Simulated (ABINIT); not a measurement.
# HfN (Fm-3m) in ABINIT: convergence with cutoff

Aim: find how far cutoff must go before the results for HfN settle, at r2SCAN. This setting moves, with any that are tied to it; all else stays.

Everything below comes from runs of ABINIT 10.8.3 (patched build). Logs are shortened: lines on timing, memory, paths and dates and some standing lists are left out, and cuts for length are marked. The log counts tension as positive stress, the text compression.

### 1 The crystal as given

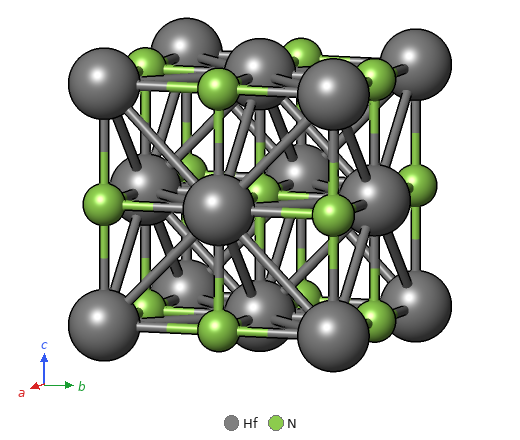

The structure, seen slightly off an axis (hafnium grey, nitrogen green).

### 2 With cutoff 12.5 Ha

run.abi

```
# Pseudopotentials
pp_dirpath "./"
pseudos "Hf.GGA_PBE-JTH.xml, N.GGA_PBE-JTH.xml"

# Structure
acell 3*1.0
rprim
     0.0000000000     4.2632221372     4.2632221372
     4.2632221372     0.0000000000     4.2632221372
     4.2632221372     4.2632221372     0.0000000000
ntypat 2
znucl 72 7
natom 2
typat 1 2
xred
     0.0000000000     0.0000000000     0.0000000000
     0.5000000000     0.5000000000     0.5000000000

# Plane-wave basis
ecut 12.5
pawecutdg 74.4

# k points
kptopt 1
ngkpt 10 10 10
nshiftk 1
shiftk 0.0 0.0 0.0

# Exchange and correlation
ixc -497498
usekden 1
pawxcdev 0

# Bands and occupations
nband 13
occopt 3
tsmear 0.05 eV

# SCF cycle
nstep 100
tolvrs 1.0e-7

# Output
iomode 3
prtwf 0
prtden 0
prteig 0
prtebands 0
```

Potentials or basis: JTH PAW PBE v2.0.

Started as:

```bash
$ abinit run.abi > log 2>&1
```

Wall time 29 s (1 thread of Arm Neoverse V2, shared host); peak memory 0.16 GiB.

It converged, with:

| Property | Result |
| --- | --- |
| Free energy | -521.8807 eV |
| Band gap on the k mesh | none (metal or under the smearing width) |
| Valence electrons inside the program's atomic spheres | Hf 9.67; N 2.56 |

### 3 With cutoff 15.5 Ha

run.abi: that of step 2 with these lines changed.

```diff
@@ -19,3 +19,3 @@
 # Plane-wave basis
-ecut 12.5
+ecut 15.5
 pawecutdg 74.4
```

Potentials or basis: JTH PAW PBE v2.0.

Started as:

```bash
$ abinit run.abi > log 2>&1
```

Run time: 40 s. Hardware: 1 thread of Arm Neoverse V2, shared host; peak memory 0.16 GiB.

It converged, with:

```
Free energy                                           : -523.0772 eV
Band gap on the k mesh                                : none (metal or under the smearing width)
Valence electrons inside the program's atomic spheres : Hf 9.66; N 2.59
```

### 4 With cutoff 18.5 Ha

run.abi: that of step 3 with these lines changed.

```diff
@@ -19,3 +19,3 @@
 # Plane-wave basis
-ecut 15.5
+ecut 18.5
 pawecutdg 74.4
```

Started as:

```bash
$ abinit run.abi > log 2>&1
```

Wall time 44 s (1 thread of Arm Neoverse V2, shared host); peak memory 0.16 GiB.

The run converged. Its results:

* Free energy: -523.4681 eV
* Band gap on the k mesh: none (metal or under the smearing width)
* Valence electrons inside the program's atomic spheres: Hf 9.66; N 2.59

### 5 With cutoff 21.5 Ha

run.abi: that of step 4 with these lines changed.

```diff
@@ -19,3 +19,3 @@
 # Plane-wave basis
-ecut 18.5
+ecut 21.5
 pawecutdg 74.4
```

Started as:

```bash
$ abinit run.abi > log 2>&1
```

Run time: 52 s. Hardware: 1 thread of Arm Neoverse V2, shared host; peak memory 0.17 GiB.

It converged, with:

- Free energy: -523.5862 eV
- Band gap on the k mesh: none (metal or under the smearing width)
- Valence electrons inside the program's atomic spheres: Hf 9.66; N 2.59

### 6 With cutoff 26.5 Ha

run.abi: that of step 5 with these lines changed.

```diff
@@ -19,3 +19,3 @@
 # Plane-wave basis
-ecut 21.5
+ecut 26.5
 pawecutdg 74.4
```

Potentials or basis: JTH PAW PBE v2.0.

Started as:

```bash
$ abinit run.abi > log 2>&1
```

Run time: 82 s. Hardware: 1 thread of Arm Neoverse V2, shared host; peak memory 0.18 GiB.

Results (log left out):

```yaml
Free_energy: -523.6230 eV
Pressure: 1.2 GPa
Band_gap_on_the_k_mesh: none (metal or under the smearing width)
Valence_electrons_inside_the_program's_atomic_spheres: Hf 9.66; N 2.59
```

### 7 With cutoff 31 Ha

run.abi: that of step 6 with these lines changed.

```diff
@@ -19,3 +19,3 @@
 # Plane-wave basis
-ecut 26.5
+ecut 31.0
 pawecutdg 74.4
```

Started as:

```bash
$ abinit run.abi > log 2>&1
```

Wall time 96 s (1 thread of Arm Neoverse V2, shared host); peak memory 0.18 GiB.

Results (log left out):

```
Free energy                                           : -523.6268 eV
Pressure                                              : 1.0 GPa
Band gap on the k mesh                                : none (metal or under the smearing width)
Valence electrons inside the program's atomic spheres : Hf 9.66; N 2.59
```

### 8 With cutoff 35.5 Ha

run.abi: that of step 7 with these lines changed.

```diff
@@ -19,3 +19,3 @@
 # Plane-wave basis
-ecut 31.0
+ecut 35.5
 pawecutdg 74.4
```

Started as:

```bash
$ abinit run.abi > log 2>&1
```

It took 2.5 min on 1 thread of Arm Neoverse V2, shared host; peak memory 0.19 GiB.

The run converged. Its results:

- Free energy: -523.6359 eV
- Pressure: 0.9 GPa
- Band gap on the k mesh: none (metal or under the smearing width)
- Valence electrons inside the program's atomic spheres: Hf 9.66; N 2.59

### 9 With cutoff 42 Ha

run.abi: that of step 8 with these lines changed.

```diff
@@ -19,3 +19,3 @@
 # Plane-wave basis
-ecut 35.5
+ecut 42.0
 pawecutdg 74.4
```

Potentials or basis: JTH PAW PBE v2.0.

Started as:

```bash
$ abinit run.abi > log 2>&1
```

Run time: 3.5 min. Hardware: 1 thread of Arm Neoverse V2, shared host; peak memory 0.2 GiB.

The run converged. Its results:

```
Free energy                                           : -523.6459 eV
Pressure                                              : 1.0 GPa
Band gap on the k mesh                                : none (metal or under the smearing width)
Valence electrons inside the program's atomic spheres : Hf 9.66; N 2.59
```

### 10 With cutoff 49.5 Ha

run.abi: that of step 9 with these lines changed.

```diff
@@ -19,3 +19,3 @@
 # Plane-wave basis
-ecut 42.0
+ecut 49.5
 pawecutdg 74.4
```

Potentials or basis: JTH PAW PBE v2.0.

Started as:

```bash
$ abinit run.abi > log 2>&1
```

run.abo:

```text
.Version 10.8.3 of ABINIT
 Symmetries : space group Fm -3 m (#225); Bravais cF (face-center cubic)
================================================================================
 Values of the parameters that define the memory need of the present run
     intxc =       0    ionmov =       0      iscf =      17    lmnmax =      18
     lnmax =       6     mgfft =      40  mpssoang =       3    mqgrid =    3001
     natom =       2  nloc_mem =       2    nspden =       1   nspinor =       1
    nsppol =       1      nsym =      48    n1xccc =       1    ntypat =       2
    occopt =       3   xclevel =       2
       mpw =        2616          nfft =       64000          nkpt =          47
 PAW method is used; the additional fine FFT grid is defined by:
   mgfftf=        48    nfftf =    110592
================================================================================
================================================================================

--------------------------------------------------------------------------------
------------- Echo of variables that govern the present computation ------------
--------------------------------------------------------------------------------
 -outvars: echo values of preprocessed input variables --------
            acell      1.0000000000E+00  1.0000000000E+00  1.0000000000E+00 Bohr
              amu      1.78490000E+02  1.40067400E+01
             ecut      4.95000000E+01 Hartree
              ixc     -497498
         kptrlatt       10    0    0      0   10    0      0    0   10
          kptrlen      6.02910657E+01
            natom           2
            nband          13
            ngfft          40      40      40
          ngfftdg          48      48      48
             nkpt          47
            nstep         100
             nsym          48
           ntypat           2
           occopt           3
        pawecutdg      7.44000000E+01 Hartree
         pawxcdev           0
           prtden           0
        prtebands           0
           prteig           0
          prtkden           1
            prtwf           0
            rprim      0.0000000000E+00  4.2632221372E+00  4.2632221372E+00
                       4.2632221372E+00  0.0000000000E+00  4.2632221372E+00
                       4.2632221372E+00  4.2632221372E+00  0.0000000000E+00
          spgroup         225
           tolvrs      1.00000000E-07
           tsmear      1.83746611E-03 Hartree
            typat      1  2
          usekden           1
           useylm           1
           xangst      0.0000000000E+00  0.0000000000E+00  0.0000000000E+00
                       2.2559999985E+00  2.2559999985E+00  2.2559999985E+00
            xcart      0.0000000000E+00  0.0000000000E+00  0.0000000000E+00
                       4.2632221372E+00  4.2632221372E+00  4.2632221372E+00
             xred      0.0000000000E+00  0.0000000000E+00  0.0000000000E+00
                       5.0000000000E-01  5.0000000000E-01  5.0000000000E-01
            znucl       72.00000    7.00000

[... 134 lines left out ...]
 reduced coordinates (array xred) for    2 atoms
       0.000000000000      0.000000000000      0.000000000000
       0.500000000000      0.500000000000      0.500000000000
 rms dE/dt=  0.0000E+00; max dE/dt=  0.0000E+00; dE/dt below (all hartree)
    1       0.000000000000      0.000000000000      0.000000000000
    2       0.000000000000      0.000000000000      0.000000000000

 cartesian coordinates (angstrom) at end:
    1      0.00000000000000     0.00000000000000     0.00000000000000
    2      2.25599999849293     2.25599999849293     2.25599999849293

 cartesian forces (hartree/bohr) at end:
    1     -0.00000000000000    -0.00000000000000    -0.00000000000000
    2     -0.00000000000000    -0.00000000000000    -0.00000000000000
 frms,max,avg= 0.0000000E+00 0.0000000E+00   0.000E+00  0.000E+00  0.000E+00 h/b

 cartesian forces (eV/Angstrom) at end:
    1     -0.00000000000000    -0.00000000000000    -0.00000000000000
    2     -0.00000000000000    -0.00000000000000    -0.00000000000000
 frms,max,avg= 0.0000000E+00 0.0000000E+00   0.000E+00  0.000E+00  0.000E+00 e/A
 length scales=  1.000000000000  1.000000000000  1.000000000000 bohr
              =  0.529177210544  0.529177210544  0.529177210544 angstroms
 Fermi (or HOMO) energy (hartree) =   0.09674   Average Vxc (hartree)=  -0.49465
 Eigenvalues (hartree) for nkpt=  47  k points:
 kpt#   1, nband= 13, wtk=  0.00100, kpt=  0.0000  0.0000  0.0000 (reduced coord)
  -2.28622   -1.09862   -1.09862   -1.09862   -0.59158   -0.03043   -0.03043   -0.03043
   0.08304    0.08304    0.08304    0.16997    0.17255
      occupation numbers for kpt#   1
   2.00000    2.00000    2.00000    2.00000    2.00000    2.00000    2.00000    2.00000
   1.99884    1.99884    1.99884    0.00000    0.00000
 prteigrs : prtvol=0 or 1, do not print more k-points.

--- !EnergyTerms
iteration_state     : {dtset: 1, }
comment             : Components of total free energy in Hartree
kinetic             :  1.13959930832078E+01
hartree             :  6.11756571360730E+00
xc                  : -1.11630629538666E+01
Ewald energy        : -5.31059376899904E+01
psp_core            :  1.05226017877148E+01
local_psp           : -4.34834046864932E+00
PAW spherical_terms :  2.13375771655057E+01
internal            : -1.92436033624707E+01
'-kT*entropy'       : -2.36690494295286E-04
total_energy        : -1.92438400529650E+01
total_energy_eV     : -5.23651564537111E+02
...

--- !EnergyTermsDC
iteration_state     : {dtset: 1, }
comment             : '"Double-counting" decomposition of free energy'
band_energy         : -1.30539210924295E+01
Ewald energy        : -5.31059376899904E+01
psp_core            :  1.05226017877148E+01
xc_dc               : -9.88329892913909E+00
PAW spherical_terms :  4.62769476532631E+01
internal            : -1.92436082705811E+01
'-kT*entropy'       : -2.36690494295286E-04
total_energy_dc     : -1.92438449610754E+01
total_energy_dc_eV  : -5.23651698093597E+02
...

--- !EnergyTermsWithPAWCore
iteration_state     : {dtset: 1, }
comment             : 'Components of total free energy, including PAW core contributions'
Total energy        : -1.51338681369251E+04
Total energy DC     : -1.51338681418332E+04
Total energy (eV)   : -4.11813531269614E+05
Total energy DC (eV): -4.11813531403171E+05
...

 Cartesian components of stress tensor (hartree/bohr^3)
  sigma(1 1)= -4.05020331E-05  sigma(3 2)=  0.00000000E+00
  sigma(2 2)= -4.05020331E-05  sigma(3 1)=  0.00000000E+00
  sigma(3 3)= -4.05020331E-05  sigma(2 1)=  0.00000000E+00

-Cartesian components of stress tensor (GPa)         [Pressure=  1.1916E+00 GPa]
- sigma(1 1)= -1.19161095E+00  sigma(3 2)=  0.00000000E+00
- sigma(2 2)= -1.19161095E+00  sigma(3 1)=  0.00000000E+00
- sigma(3 3)= -1.19161095E+00  sigma(2 1)=  0.00000000E+00

== END DATASET(S) ==============================================================
================================================================================

 -outvars: echo values of variables after computation  --------
            acell      1.0000000000E+00  1.0000000000E+00  1.0000000000E+00 Bohr
           etotal     -1.9243844961E+01
            fcart     -0.0000000000E+00 -0.0000000000E+00 -0.0000000000E+00
                      -0.0000000000E+00 -0.0000000000E+00 -0.0000000000E+00
            rprim      0.0000000000E+00  4.2632221372E+00  4.2632221372E+00
                       4.2632221372E+00  0.0000000000E+00  4.2632221372E+00
                       4.2632221372E+00  4.2632221372E+00  0.0000000000E+00
           strten     -4.0502033131E-05 -4.0502033131E-05 -4.0502033131E-05
                       0.0000000000E+00  0.0000000000E+00  0.0000000000E+00
           xangst      0.0000000000E+00  0.0000000000E+00  0.0000000000E+00
                       2.2559999985E+00  2.2559999985E+00  2.2559999985E+00
             xred      0.0000000000E+00  0.0000000000E+00  0.0000000000E+00
                       5.0000000000E-01  5.0000000000E-01  5.0000000000E-01
 Calculation completed.
```

Run time: 3.9 min. Hardware: 1 thread of Arm Neoverse V2, shared host; peak memory 0.22 GiB.

Results:

```
Free energy                                           : -523.6517 eV
Pressure                                              : 1.2 GPa
Band gap on the k mesh                                : none (metal or under the smearing width)
Valence electrons inside the program's atomic spheres : Hf 9.66; N 2.59
```

### 11 Summary

| cutoff | energy less the tightest run, at zero smearing (meV/atom) | SCF cycles | CPU time (s) | peak memory (GiB) |
| --- | --- | --- | --- | --- |
| 12.5 Ha | 885.47 | 12 | 29 | 0.16 |
| 15.5 Ha | 287.26 | 11 | 40 | 0.16 |
| 18.5 Ha | 91.81 | 12 | 44 | 0.16 |
| 21.5 Ha | 32.73 | 11 | 52 | 0.17 |
| 26.5 Ha | 14.33 | 13 | 82 | 0.18 |
| 31 Ha | 12.45 | 13 | 96 | 0.18 |
| 35.5 Ha | 7.90 | 15 | 150 | 0.19 |
| 42 Ha | 2.88 | 20 | 210 | 0.2 |
| 49.5 Ha | 0.00 | 17 | 230 | 0.22 |

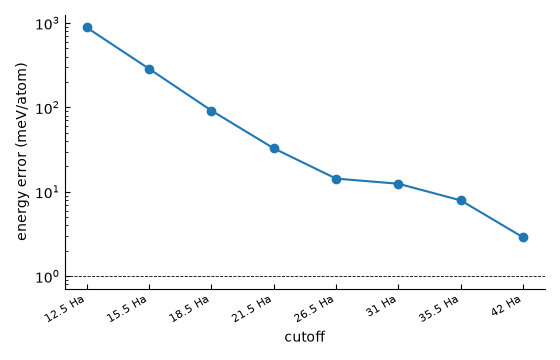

Size of the energy error against the tightest run, which is left out; errors under 0.01 meV/atom are drawn at 0.01, and the dashed line marks 1 meV/atom.

Not settled before the last step: the energy (to 1 meV/atom). The tightest run that finished is the yardstick and may itself not be fully converged.

Caveats: totals of a meta-GGA on PAW files have another zero than those of a GGA; the PAW data sets were made with another functional, which shifts forces and pressure a little.
